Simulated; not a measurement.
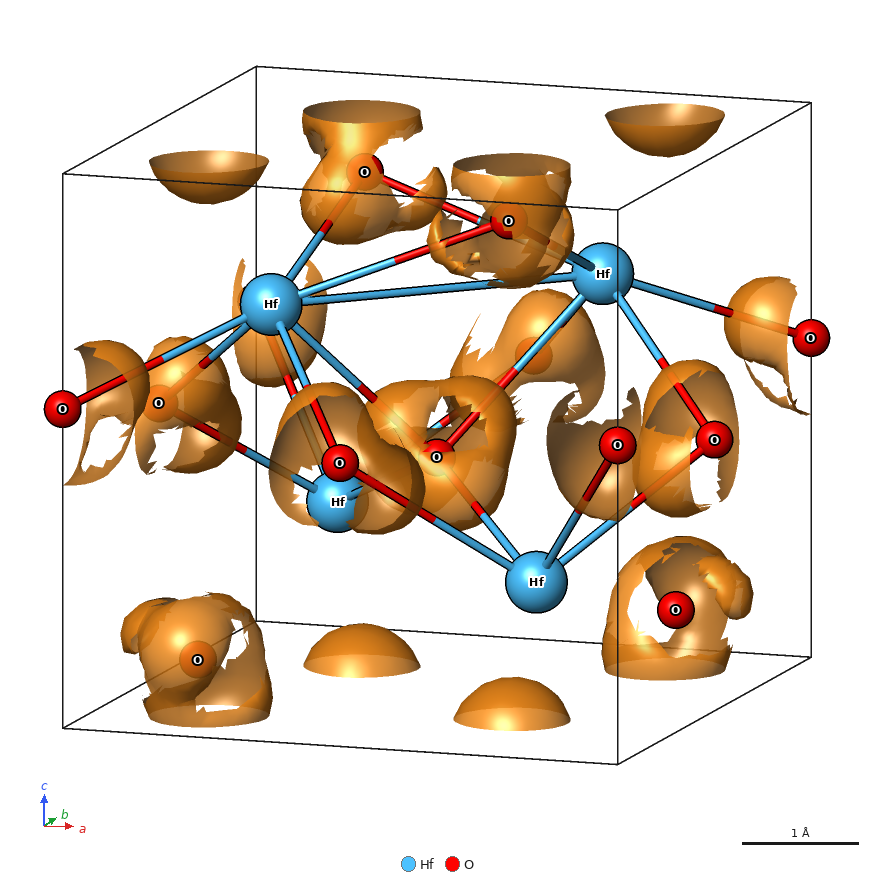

Figure 1: HfO$_{2}$. Deformation density (self-consistent density less superposed neutral spherical atoms): orange surfaces at +0.15, none at −0.15 e/Å³, in the conventional cell seen at an oblique angle (the regions close to the nuclei are left out). Cores are masked to 1.0 Å (Hf) and 0.6 Å (O).

Space group P2_12_12; the calculation finds a residual pressure of about 10 GPa at this fixed cell. This isn't the usual form at ambient conditions. The cell comes from a database of computed structures, not from a measurement.

Level of theory: DFT PBE, scalar-relativistic, plane waves, PAW.

The plotted fields are those of the smooth pseudo-waves, so they aren't physical inside the PAW spheres.

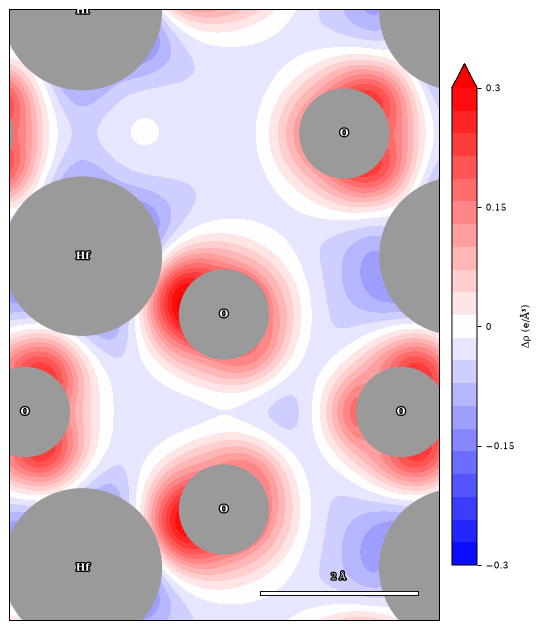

The same field as a map on the (11̄0) plane of the conventional cell, with grey discs over the atomic cores.

> Read the map: where is density gained and where lost?

Hf–O (1.99 Å): Δρ is +0.08 e/Å³ at the midpoint (inside or at the edge of a masked core, so read it with care). Hf–Hf (3.19 Å): Δρ is −0.05 e/Å³ at the midpoint. Over the whole cell, outside the masked cores, the largest gain lies at the edge of the masked core of O, and the largest loss lies at the edge of the masked core of Hf. The rearranged charge, half the integral of |Δρ|, is about 0.32 e an atom. Bader charges: Hf +2.63 and O −1.32 e.

> Metal or insulator at this level?

It is gapped, with a Kohn–Sham gap of 3.9 eV on the k-point mesh.

The run behind this (12 atoms in its input) took 2.1 min (wall time) on 2 threads of Intel Xeon Platinum 8259CL (Skylake/Cascade Lake), with a peak memory of 0.94 GiB. The command was `dft run input.yaml --threads 2 --pin off --max-ram 4096MiB --backend cpu --events-out ev --progress --plain --runs-dir out`. The host was shared with other jobs. The program was a development build.
